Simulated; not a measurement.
Consider Ti6Si (slab).

```
Ti Si
1.0
     2.83197    0.00000    0.00000
     0.00000    4.57935    0.00000
     0.00000    0.00000   22.05069
Ti Si
6 1
Cartesian
  1.4160 0.0000 4.0000
  0.0000 2.2897 5.3219
  1.4160 0.0000 6.6439
  1.4160 2.2897 7.9951
  0.0000 0.0000 9.2794
  1.4160 2.2897 10.5506
  1.8880 2.2897 12.9932
```

Relaxed with some atoms or directions held in place (force components of up to 0.5 eV/Å remain); computed without spin polarisation; PAW files of the earlier set (soft_1).

Theory: DFT PBE, scalar-relativistic, plane waves, PAW.

### What can the converged valence pseudo-density and electron localisation function tell about the bonding?

Ti–Si (2.49 Å): the density is about 0.41 e/Å³ at the midpoint; the ELF peaks at about 0.85 in the valence shell of Si, 0.9 Å from its nucleus, and is about 0.55 at the midpoint.
Ti–Ti (2.56 Å): ρ at the midpoint is about 0.25 e/Å³; the ELF is about 0.10 at the midpoint (no localised pair shows between them).
Ti–Ti (2.83 Å): the density is about 0.19 e/Å³ at the midpoint; the ELF is about 0.15 at the midpoint: no localised pair shows between them.

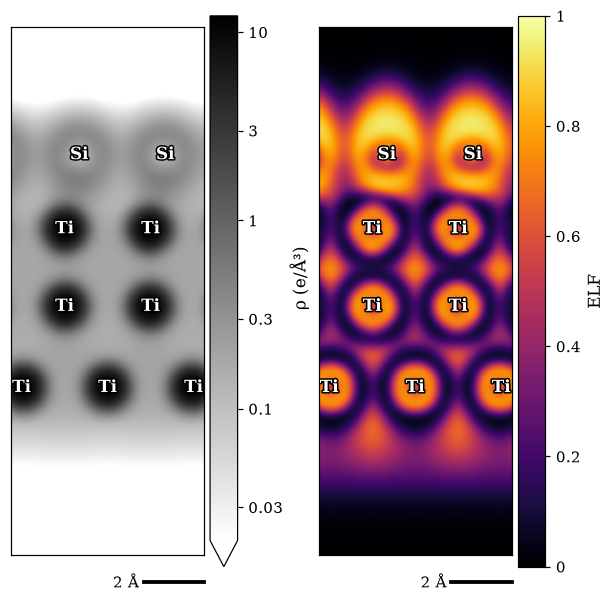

Computed valence pseudo-density and electron localisation function on the (010) plane of the calculation cell, a cut from vacuum to vacuum, in this order. 

The density is the valence pseudo-density of a PAW calculation; it isn't the true density close to the nuclei.

The PBE relaxation behind this (7 atoms in its input) took 90 s of wall time on 2 threads of Arm Neoverse N1, with a peak memory of 0.58 GiB. The command was `dft run input.yaml --threads 2 --pin off --max-ram 6144MiB --backend cpu --events-out ev --progress --plain --runs-dir out`. The host was shared, so the time is rough. The program was a development build.
